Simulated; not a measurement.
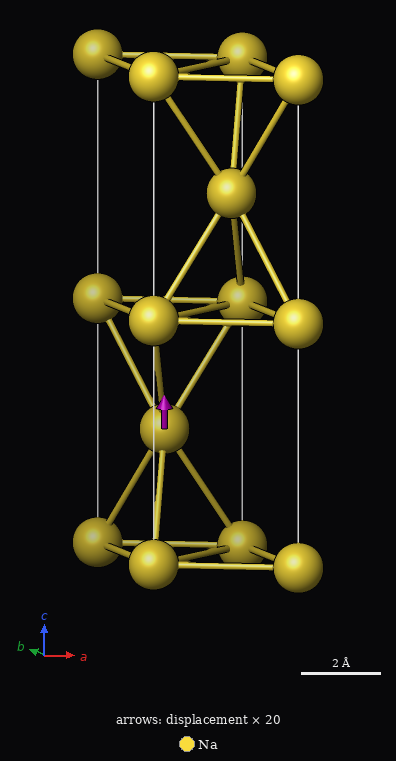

A symmetric starting cell of Na. The purple arrows show how the atoms are displaced, magnified 20 times. Style: ball-and-stick. Shown: the cell of the calculation, slightly off an axis.

The calculation used DFT PBEsol, scalar-relativistic, plane waves, PAW. Set-up: plane-wave cutoff 420 eV; k-point mesh 12 × 12 × 4; occupations gaussian; smearing width 0.1 eV; no spin polarisation.

Describe the change and its computed effect.

Answer. A single atom, Na, is moved by 0.05 Å along +c. No relaxation follows. The starting cell wasn't computed here and needn't be at equilibrium, so the pressure needn't be due to the change alone. The pressure is −0.2 GPa (not all of it need come from the change, since the unchanged cell can be under pressure at this level too). The principal stresses (compression positive) are −0.6 GPa along c and none across it. The largest force is 0.029 eV/Å, on a Na atom. Near-neighbour distances before and after: Na–Na 3.793 → 3.756 to 3.830 Å. The space group (tolerance 0.01 Å) goes from P6_3/mmc (No. 194) to P3m1 (No. 156).

Time and hardware: the PBEsol single point behind this (4 atoms in its input) took 14 s on one thread (processor not recorded). The program was a development build.
